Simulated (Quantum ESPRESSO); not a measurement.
## SnO2: band-structure run (part 2 of 4)

The same run, continued: SnO2 (P4₂/mnm, 6 atoms in the cell); Kohn-Sham DFT of a periodic cell, r2SCAN, SG15 PBE 1.2, no spin polarisation (Quantum ESPRESSO 7.5); cutoff 1197.3 eV, 5×5×7 k-mesh, fermi-dirac of 0.05 eV. The structure derives from an entry of the Crystallography Open Database.

Geometry of the input (Å; fractional positions):
```
4.7380  0.0000  0.0000
0.0000  4.7380  0.0000
0.0000  0.0000  3.1865
Sn 0.5000  0.5000  0.5000
Sn 0.0000  0.0000  0.0000
O  0.8071  0.1929  0.5000
O  0.6929  0.6929  0.0000
O  0.1929  0.8071  0.5000
O  0.3071  0.3071  0.0000
```

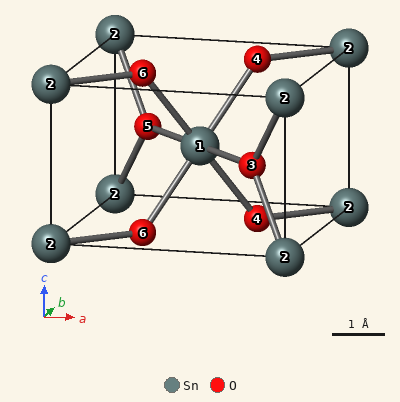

The structure (ball-and-stick view of the cell of the calculation, seen slightly off an axis; atoms are numbered from 1 in the order of the input).

### Output, continued
```
     iteration # 10     ecut=    88.00 Ry     beta= 0.50
     Davidson diagonalization with overlap
     ethr =  4.25E-10,  avg # of iterations =  1.3

     total energy              =    -367.78156781 Ry
     estimated scf accuracy    <       0.00000004 Ry

     iteration # 11     ecut=    88.00 Ry     beta= 0.50
     Davidson diagonalization with overlap
     ethr =  8.32E-11,  avg # of iterations =  1.0

     total energy              =    -367.78156781 Ry
     estimated scf accuracy    <       0.00000004 Ry

     iteration # 12     ecut=    88.00 Ry     beta= 0.50
     Davidson diagonalization with overlap
     ethr =  6.91E-11,  avg # of iterations =  1.0

     End of self-consistent calculation

          k = 0.0000 0.0000 0.0000 (  6657 PWs)   bands (ev):

   -10.9620 -10.1098  -9.4224  -9.4224  -9.4219  -9.4004  -9.2133  -9.1151
    -9.1151  -9.1137  -8.9979  -7.7451  -7.7451  -5.4291   2.2235   6.4300
     6.4300   6.5120   7.4361   8.4923   8.6975   9.3957   9.3957   9.7872
     9.7872  10.5333  11.7766  16.9883  17.4362  17.4362  21.6140  21.7742
    23.3901  23.3901  24.1063  24.1779

          k = 0.0000 0.0000 0.1898 (  6722 PWs)   bands (ev):

   -10.8472  -9.9011  -9.7778  -9.7778  -9.4627  -9.3609  -9.2040  -9.1451
    -9.1450  -9.1143  -8.9601  -7.2596  -7.2596  -5.6094   2.2006   6.3707
     6.6213   6.6213   7.2107   7.5693   8.5006   8.6469   8.6469   9.8221
     9.8221  10.3638  13.0466  17.3749  18.3117  18.3117  20.4853  22.9235
    23.3022  23.3022  23.8838  24.0724

          k = 0.0000 0.0000 0.3796 (  6746 PWs)   bands (ev):

   -10.5490 -10.2944 -10.2943  -9.6193  -9.3741  -9.2621  -9.1940  -9.1940
    -9.1803  -9.1184  -8.7787  -6.4474  -6.4474  -6.1649   2.2507   5.2993
     6.2543   6.9570   6.9570   7.5520   7.5520   7.8860   7.9542   9.6569
     9.6569   9.8938  14.9516  17.7797  19.9659  20.1097  20.1097  22.9943
    22.9943  23.0267  23.9407  24.0277

          k = 0.0000 0.0000 0.5694 (  6758 PWs)   bands (ev):

   -10.5954 -10.5954 -10.1790  -9.8479  -9.2311  -9.2311  -9.1599  -9.1525
    -9.1363  -9.1304  -8.0678  -7.0547  -5.8854  -5.8854   2.6765   3.7023
     6.3598   6.3598   6.5061   7.1202   7.8453   7.8453   8.5413   9.2350
     9.3499   9.3499  16.4198  17.3841  20.5105  21.6619  21.6619  21.7492
    22.4971  22.4971  24.1228  24.5578

          k = 0.0000 0.1787 0.0000 (  6707 PWs)   bands (ev):

   -10.8880 -10.1275  -9.5508  -9.4196  -9.4195  -9.4125  -9.2029  -9.1218
    -9.1187  -9.1185  -8.9670  -7.9536  -7.3924  -5.5653   2.4889   5.7397
     6.6334   6.6685   7.6677   8.2461   8.9191   9.0467   9.4054   9.4236
     9.8140  10.3414  12.7578  16.6706  17.6016  17.7322  21.9953  22.1646
    23.0352  23.4024  24.0464  24.2596

          k = 0.0000 0.1787 0.1898 (  6727 PWs)   bands (ev):

   -10.7820  -9.9790  -9.8691  -9.7832  -9.3621  -9.3528  -9.1949  -9.1453
    -9.1444  -9.1204  -8.9186  -7.5226  -7.0129  -5.6665   2.4796   5.8391
     6.0444   6.9492   7.2519   7.7198   8.4823   8.7739   8.9521   9.5834
     9.8084  10.2634  13.6205  17.1086  18.4339  18.5202  20.7864  22.8009
    23.1334  23.4408  23.9589  24.0206

          k = 0.0000 0.1787 0.3796 (  6736 PWs)   bands (ev):

   -10.6047 -10.4132 -10.1573  -9.4582  -9.4045  -9.2631  -9.1961  -9.1941
    -9.1688  -9.1219  -8.7680  -7.0140  -6.2984  -5.8506   2.5152   5.0529
     5.6654   6.2473   7.1872   7.1929   7.9125   8.4065   8.6031   9.6055
     9.7053   9.9305  15.2168  17.6325  19.9787  20.0602  20.1980  22.2171
    23.1067  23.5256  23.9554  24.0369

          k = 0.0000 0.1787 0.5694 (  6756 PWs)   bands (ev):

   -10.7176 -10.6992  -9.9597  -9.6554  -9.2397  -9.2366  -9.1531  -9.1465
    -9.1344  -9.1296  -8.1828  -7.3589  -5.7805  -5.7267   2.8387   3.6853
     5.6676   6.0202   6.4511   6.4847   8.5657   8.5801   8.7569   9.3163
     9.3526   9.4964  16.5495  17.3896  20.0334  20.5628  21.7774  22.1357
    22.8361  23.0213  24.1273  24.4651

          k = 0.0000 0.1787-0.5694 (  6756 PWs)   bands (ev):

   -10.7176 -10.6992  -9.9597  -9.6554  -9.2397  -9.2366  -9.1531  -9.1465
    -9.1344  -9.1296  -8.1828  -7.3589  -5.7805  -5.7267   2.8387   3.6853
     5.6676   6.0202   6.4511   6.4847   8.5657   8.5801   8.7569   9.3163
     9.3526   9.4964  16.5495  17.3896  20.0334  20.5628  21.7774  22.1357
    22.8361  23.0213  24.1273  24.4651

          k = 0.0000 0.1787-0.3796 (  6736 PWs)   bands (ev):

   -10.6047 -10.4132 -10.1573  -9.4582  -9.4045  -9.2631  -9.1961  -9.1941
    -9.1688  -9.1219  -8.7680  -7.0140  -6.2984  -5.8506   2.5152   5.0529
     5.6654   6.2473   7.1872   7.1929   7.9125   8.4065   8.6031   9.6055
     9.7053   9.9305  15.2168  17.6325  19.9787  20.0602  20.1980  22.2171
    23.1067  23.5256  23.9554  24.0369

          k = 0.0000 0.1787-0.1898 (  6727 PWs)   bands (ev):

   -10.7820  -9.9790  -9.8691  -9.7832  -9.3621  -9.3528  -9.1949  -9.1453
    -9.1444  -9.1204  -8.9186  -7.5226  -7.0129  -5.6665   2.4796   5.8391
     6.0444   6.9492   7.2519   7.7198   8.4823   8.7739   8.9521   9.5834
     9.8084  10.2634  13.6205  17.1086  18.4339  18.5202  20.7864  22.8009
    23.1334  23.4408  23.9589  24.0206

          k = 0.0000 0.3574 0.0000 (  6724 PWs)   bands (ev):

   -10.6735 -10.3597  -9.5523  -9.4586  -9.4148  -9.4147  -9.1764  -9.1452
    -9.1244  -9.1243  -8.7905  -8.4033  -6.6897  -6.0081   3.2755   4.4594
     7.1003   7.1833   7.6917   8.0119   8.2662   8.8686   9.4274   9.4417
     9.8791  10.0119  14.3774  15.8015  18.0300  18.1377  22.2173  22.3833
    23.2133  23.7234  23.9719  24.6352

          k = 0.0000 0.3574 0.1898 (  6724 PWs)   bands (ev):

   -10.5921 -10.3012  -9.8324  -9.8008  -9.3325  -9.3155  -9.1728  -9.1510
    -9.1433  -9.1342  -8.6196  -8.0820  -6.4742  -5.9541   3.2880   4.4975
     6.0558   6.4305   7.7941   8.2224   8.3718   9.0198   9.0680   9.2720
     9.7970   9.9606  14.9250  16.2561  18.8095  18.8917  21.2220  21.8121
    23.6021  23.8585  23.9892  24.4034

          k = 0.0000 0.3574 0.3796 (  6718 PWs)   bands (ev):

   -10.6322 -10.5658  -9.8968  -9.6234  -9.2772  -9.2652  -9.1866  -9.1844
    -9.1493  -9.1323  -8.4514  -7.7789  -5.9887  -5.7735   3.2593   4.2858
     5.2577   5.3935   7.0852   7.1189   8.7568   8.9145   9.1446   9.5607
     9.6044   9.8654  16.0190  17.0245  19.9838  19.9977  20.5106  21.2610
    23.5597  23.8713  24.0311  24.1090

          k = 0.0000 0.3574 0.5694 (  6745 PWs)   bands (ev):

   -10.8294 -10.8201  -9.6006  -9.4289  -9.2479  -9.2388  -9.1457  -9.1403
    -9.1346  -9.1296  -8.2711  -7.9121  -5.6049  -5.5652   3.2627   3.6125
     5.0016   5.1078   6.3624   6.3801   8.8117   8.8965   9.3056   9.4938
     9.6628   9.8856  16.9249  17.3062  19.3988  19.5254  21.9963  22.1978
    23.3921  23.5467  23.9648  24.0159

          k = 0.0000 0.3574-0.5694 (  6745 PWs)   bands (ev):

   -10.8294 -10.8201  -9.6006  -9.4289  -9.2479  -9.2388  -9.1457  -9.1403
    -9.1346  -9.1296  -8.2711  -7.9121  -5.6049  -5.5652   3.2627   3.6125
     5.0016   5.1078   6.3624   6.3801   8.8117   8.8965   9.3056   9.4938
     9.6628   9.8856  16.9249  17.3062  19.3988  19.5254  21.9963  22.1978
    23.3921  23.5467  23.9648  24.0159

          k = 0.0000 0.3574-0.3796 (  6718 PWs)   bands (ev):

   -10.6322 -10.5658  -9.8968  -9.6234  -9.2772  -9.2652  -9.1866  -9.1844
    -9.1493  -9.1323  -8.4514  -7.7789  -5.9887  -5.7735   3.2593   4.2858
     5.2577   5.3935   7.0852   7.1189   8.7568   8.9145   9.1446   9.5607
     9.6044   9.8654  16.0190  17.0245  19.9838  19.9977  20.5106  21.2610
    23.5597  23.8713  24.0311  24.1090

          k = 0.0000 0.3574-0.1898 (  6724 PWs)   bands (ev):

   -10.5921 -10.3012  -9.8324  -9.8008  -9.3325  -9.3155  -9.1728  -9.1510
    -9.1433  -9.1342  -8.6196  -8.0820  -6.4742  -5.9541   3.2880   4.4975
     6.0558   6.4305   7.7941   8.2224   8.3718   9.0198   9.0680   9.2720
     9.7970   9.9606  14.9250  16.2561  18.8095  18.8917  21.2220  21.8121
    23.6021  23.8585  23.9892  24.4034

          k = 0.1787 0.0000 0.0000 (  6707 PWs)   bands (ev):

   -10.8880 -10.1275  -9.5508  -9.4196  -9.4195  -9.4125  -9.2029  -9.1218
    -9.1187  -9.1185  -8.9670  -7.9536  -7.3924  -5.5653   2.4889   5.7397
     6.6334   6.6685   7.6677   8.2461   8.9191   9.0467   9.4054   9.4236
     9.8140  10.3414  12.7578  16.6706  17.6016  17.7322  21.9953  22.1646
    23.0352  23.4024  24.0464  24.2596

          k = 0.1787 0.0000 0.1898 (  6727 PWs)   bands (ev):

   -10.7820  -9.9790  -9.8691  -9.7832  -9.3621  -9.3528  -9.1949  -9.1453
    -9.1444  -9.1204  -8.9186  -7.5226  -7.0129  -5.6665   2.4796   5.8391
     6.0444   6.9492   7.2519   7.7198   8.4823   8.7739   8.9521   9.5834
     9.8084  10.2634  13.6205  17.1086  18.4339  18.5202  20.7864  22.8009
    23.1334  23.4408  23.9589  24.0206

          k = 0.1787 0.0000 0.3796 (  6736 PWs)   bands (ev):

   -10.6047 -10.4132 -10.1573  -9.4582  -9.4045  -9.2631  -9.1961  -9.1941
    -9.1688  -9.1219  -8.7680  -7.0140  -6.2984  -5.8506   2.5152   5.0529
     5.6654   6.2473   7.1872   7.1929   7.9125   8.4065   8.6031   9.6055
     9.7053   9.9305  15.2168  17.6325  19.9787  20.0602  20.1980  22.2171
    23.1067  23.5256  23.9554  24.0369

          k = 0.1787 0.0000 0.5694 (  6756 PWs)   bands (ev):

   -10.7176 -10.6992  -9.9597  -9.6554  -9.2397  -9.2366  -9.1531  -9.1465
    -9.1344  -9.1296  -8.1828  -7.3589  -5.7805  -5.7267   2.8387   3.6853
     5.6676   6.0202   6.4511   6.4847   8.5657   8.5801   8.7569   9.3163
     9.3526   9.4964  16.5495  17.3896  20.0334  20.5628  21.7774  22.1357
    22.8361  23.0213  24.1273  24.4651

          k = 0.1787 0.0000-0.5694 (  6756 PWs)   bands (ev):

   -10.7176 -10.6992  -9.9597  -9.6554  -9.2397  -9.2366  -9.1531  -9.1465
    -9.1344  -9.1296  -8.1828  -7.3589  -5.7805  -5.7267   2.8387   3.6853
     5.6676   6.0202   6.4511   6.4847   8.5657   8.5801   8.7569   9.3163
     9.3526   9.4964  16.5495  17.3896  20.0334  20.5628  21.7774  22.1357
    22.8361  23.0213  24.1273  24.4651

          k = 0.1787 0.0000-0.3796 (  6736 PWs)   bands (ev):

   -10.6047 -10.4132 -10.1573  -9.4582  -9.4045  -9.2631  -9.1961  -9.1941
    -9.1688  -9.1219  -8.7680  -7.0140  -6.2984  -5.8506   2.5152   5.0529
     5.6654   6.2473   7.1872   7.1929   7.9125   8.4065   8.6031   9.6055
     9.7053   9.9305  15.2168  17.6325  19.9787  20.0602  20.1980  22.2171
    23.1067  23.5256  23.9554  24.0369

          k = 0.1787 0.0000-0.1898 (  6727 PWs)   bands (ev):

   -10.7820  -9.9790  -9.8691  -9.7832  -9.3621  -9.3528  -9.1949  -9.1453
    -9.1444  -9.1204  -8.9186  -7.5226  -7.0129  -5.6665   2.4796   5.8391
     6.0444   6.9492   7.2519   7.7198   8.4823   8.7739   8.9521   9.5834
     9.8084  10.2634  13.6205  17.1086  18.4339  18.5202  20.7864  22.8009
    23.1334  23.4408  23.9589  24.0206

          k = 0.1787 0.1787 0.0000 (  6709 PWs)   bands (ev):

   -10.8459 -10.2066  -9.5830  -9.4233  -9.4145  -9.3951  -9.1939  -9.1279
    -9.1245  -9.1148  -8.9086  -7.7830  -7.4808  -5.7323   2.7784   5.6559
     6.4521   6.8042   7.8344   8.0823   8.6217   8.9864   9.3685   9.4453
     9.7449  10.1954  13.4180  16.4266  17.8477  17.9544  21.9345  22.4955
    22.9703  23.4653  23.9550  24.5317

          k = 0.1787 0.1787 0.1898 (  6724 PWs)   bands (ev):

   -10.7396 -10.1165  -9.8528  -9.7832  -9.3633  -9.3160  -9.1871  -9.1459
    -9.1455  -9.1255  -8.8149  -7.2920  -7.2599  -5.7707   2.7607   5.2662
     6.6621   6.7805   7.0090   7.7264   8.4111   8.7643   9.2058   9.4072
     9.7782  10.2135  14.0761  16.8491  18.6094  18.7250  20.8486  22.8671
    22.8729  23.6766  23.9276  24.2337

          k = 0.1787 0.1787 0.3796 (  6736 PWs)   bands (ev):

   -10.6312 -10.3017 -10.2850  -9.5188  -9.3201  -9.2550  -9.2001  -9.1911
    -9.1631  -9.1249  -8.6697  -7.0310  -6.4748  -5.7625   2.7094   4.5427
     5.5077   6.8340   6.8613   7.2271   7.5964   8.6013   9.0082   9.6645
     9.6865   9.9482  15.3856  17.3466  19.8126  20.2404  20.2957  22.5230
    22.5432  23.7032  23.9909  24.3575

          k = 0.1787 0.1787 0.5694 (  6761 PWs)   bands (ev):

   -10.8238 -10.6030 -10.0600  -9.4533  -9.2452  -9.2356  -9.1521  -9.1444
    -9.1350  -9.1300  -8.2786  -7.3526  -5.9091  -5.5754   2.7667   3.6759
     5.1855   6.0111   6.0489   7.4796   7.8390   8.9366   9.1406   9.4185
     9.4780   9.5551  16.4309  17.2774  19.3272  21.3921  21.4033  22.3073
    22.3381  23.5881  24.2718  24.2904

          k = 0.1787 0.1787-0.5694 (  6761 PWs)   bands (ev):

   -10.8238 -10.6030 -10.0600  -9.4533  -9.2452  -9.2356  -9.1521  -9.1444
    -9.1350  -9.1300  -8.2786  -7.3526  -5.9091  -5.5754   2.7667   3.6759
     5.1855   6.0111   6.0489   7.4796   7.8390   8.9366   9.1406   9.4185
     9.4780   9.5551  16.4309  17.2774  19.3272  21.3921  21.4033  22.3073
    22.3381  23.5881  24.2717  24.2904

          k = 0.1787 0.1787-0.3796 (  6736 PWs)   bands (ev):

   -10.6312 -10.3017 -10.2850  -9.5188  -9.3201  -9.2550  -9.2001  -9.1911
    -9.1631  -9.1249  -8.6697  -7.0310  -6.4748  -5.7625   2.7094   4.5427
     5.5077   6.8340   6.8613   7.2271   7.5964   8.6013   9.0082   9.6645
     9.6865   9.9482  15.3856  17.3466  19.8126  20.2404  20.2957  22.5230
    22.5432  23.7032  23.9909  24.3575

          k = 0.1787 0.1787-0.1898 (  6724 PWs)   bands (ev):

   -10.7396 -10.1165  -9.8528  -9.7832  -9.3633  -9.3160  -9.1871  -9.1459
    -9.1455  -9.1255  -8.8149  -7.2920  -7.2599  -5.7707   2.7607   5.2662
     6.6621   6.7805   7.0090   7.7264   8.4111   8.7643   9.2058   9.4072
     9.7782  10.2135  14.0761  16.8491  18.6094  18.7250  20.8486  22.8671
    22.8729  23.6766  23.9276  24.2337

          k = 0.1787 0.3574 0.0000 (  6722 PWs)   bands (ev):

   -10.7042 -10.4603  -9.4937  -9.4208  -9.4153  -9.4148  -9.1715  -9.1460
    -9.1241  -9.1181  -8.6602  -8.1896  -6.9147  -6.2251   3.5916   4.7146
     6.9218   7.1737   7.6620   7.7472   8.3082   8.8329   9.3761   9.4203
     9.7663   9.9093  14.6786  15.7908  18.2218  18.3042  22.0256  22.4457
    23.3757  23.6665  23.8754  24.5314

          k = 0.1787 0.3574 0.1898 (  6731 PWs)   bands (ev):

   -10.6046 -10.3786  -9.8192  -9.7945  -9.3452  -9.3201  -9.1684  -9.1511
    -9.1445  -9.1372  -8.4319  -7.8518  -6.7195  -6.1434   3.5254   4.5015
     6.3428   6.4762   7.6407   7.9799   8.1848   8.8772   9.0778   9.3623
     9.7773   9.9902  15.1107  16.1563  18.9546  19.0129  21.1867  21.9831
    23.3100  23.8820  23.9225  24.2119

          k = 0.1787 0.3574 0.3796 (  6736 PWs)   bands (ev):

   -10.6079 -10.4895 -10.0462  -9.7562  -9.2699  -9.2534  -9.1938  -9.1873
    -9.1486  -9.1342  -8.2178  -7.5624  -6.2153  -5.8735   3.2030   3.8237
     5.6380   6.1378   6.7895   7.0068   8.5322   9.0249   9.2742   9.4483
     9.6700   9.8823  15.9055  16.6513  19.9899  20.2272  20.6205  21.5092
    23.0600  23.7507  24.0225  24.1324

          k = 0.1787 0.3574 0.5694 (  6730 PWs)   bands (ev):

   -10.8271 -10.7153  -9.8523  -9.5193  -9.2465  -9.2393  -9.1437  -9.1395
    -9.1359  -9.1308  -8.1002  -7.6409  -5.7809  -5.5889   2.8318   3.2199
     5.3809   5.6966   6.0707   6.7653   8.7905   9.1442   9.3613   9.4741
     9.5771   9.7769  16.3760  16.7290  19.4498  20.3044  21.9159  22.2198
    22.8779  23.4521  24.0997  24.4426

          k = 0.1787 0.3574-0.5694 (  6730 PWs)   bands (ev):

   -10.8271 -10.7153  -9.8523  -9.5193  -9.2465  -9.2393  -9.1437  -9.1395
    -9.1359  -9.1308  -8.1002  -7.6409  -5.7809  -5.5889   2.8318   3.2199
     5.3809   5.6966   6.0707   6.7653   8.7905   9.1442   9.3613   9.4741
     9.5771   9.7769  16.3760  16.7290  19.4498  20.3044  21.9159  22.2198
    22.8779  23.4521  24.0997  24.4426

          k = 0.1787 0.3574-0.3796 (  6736 PWs)   bands (ev):

   -10.6079 -10.4895 -10.0462  -9.7562  -9.2699  -9.2534  -9.1938  -9.1873
    -9.1486  -9.1342  -8.2178  -7.5624  -6.2153  -5.8735   3.2030   3.8237
     5.6380   6.1378   6.7895   7.0068   8.5322   9.0249   9.2742   9.4483
     9.6700   9.8823  15.9055  16.6513  19.9899  20.2272  20.6205  21.5092
    23.0600  23.7507  24.0225  24.1324

          k = 0.1787 0.3574-0.1898 (  6731 PWs)   bands (ev):

   -10.6046 -10.3786  -9.8192  -9.7945  -9.3452  -9.3201  -9.1684  -9.1511
    -9.1445  -9.1372  -8.4319  -7.8518  -6.7195  -6.1434   3.5254   4.5015
     6.3428   6.4762   7.6407   7.9799   8.1848   8.8772   9.0778   9.3623
     9.7773   9.9902  15.1107  16.1563  18.9546  19.0129  21.1867  21.9831
    23.3100  23.8820  23.9225  24.2119

          k = 0.1787-0.3574 0.0000 (  6722 PWs)   bands (ev):

   -10.7042 -10.4603  -9.4937  -9.4208  -9.4153  -9.4148  -9.1715  -9.1460
    -9.1241  -9.1181  -8.6602  -8.1896  -6.9147  -6.2251   3.5916   4.7146
     6.9218   7.1737   7.6620   7.7472   8.3082   8.8329   9.3761   9.4203
     9.7663   9.9093  14.6786  15.7908  18.2218  18.3042  22.0256  22.4457
    23.3757  23.6665  23.8754  24.5314

          k = 0.1787-0.3574 0.1898 (  6731 PWs)   bands (ev):

   -10.6046 -10.3786  -9.8192  -9.7945  -9.3452  -9.3201  -9.1684  -9.1511
    -9.1445  -9.1372  -8.4319  -7.8518  -6.7195  -6.1434   3.5254   4.5015
     6.3428   6.4762   7.6407   7.9799   8.1848   8.8772   9.0778   9.3623
     9.7773   9.9902  15.1107  16.1563  18.9546  19.0129  21.1867  21.9831
    23.3100  23.8820  23.9225  24.2119

          k = 0.1787-0.3574 0.3796 (  6736 PWs)   bands (ev):

   -10.6079 -10.4895 -10.0462  -9.7562  -9.2699  -9.2534  -9.1938  -9.1873
    -9.1486  -9.1342  -8.2178  -7.5624  -6.2153  -5.8735   3.2030   3.8237
     5.6381   6.1378   6.7895   7.0068   8.5322   9.0249   9.2742   9.4483
     9.6700   9.8823  15.9055  16.6513  19.9899  20.2272  20.6205  21.5092
    23.0600  23.7507  24.0225  24.1324

          k = 0.1787-0.3574 0.5694 (  6730 PWs)   bands (ev):

   -10.8271 -10.7153  -9.8523  -9.5193  -9.2465  -9.2393  -9.1437  -9.1395
    -9.1359  -9.1308  -8.1002  -7.6409  -5.7809  -5.5889   2.8318   3.2199
     5.3809   5.6966   6.0707   6.7653   8.7905   9.1442   9.3613   9.4741
     9.5771   9.7769  16.3761  16.7290  19.4498  20.3044  21.9159  22.2198
    22.8779  23.4521  24.0997  24.4426

          k = 0.1787-0.3574-0.5694 (  6730 PWs)   bands (ev):
```

Timing: the r2SCAN band structure behind this (6 atoms in its input) took 9.3 min (wall time) on 4 MPI ranks of Arm Neoverse V1. The host was shared with other jobs, which can slow a run.
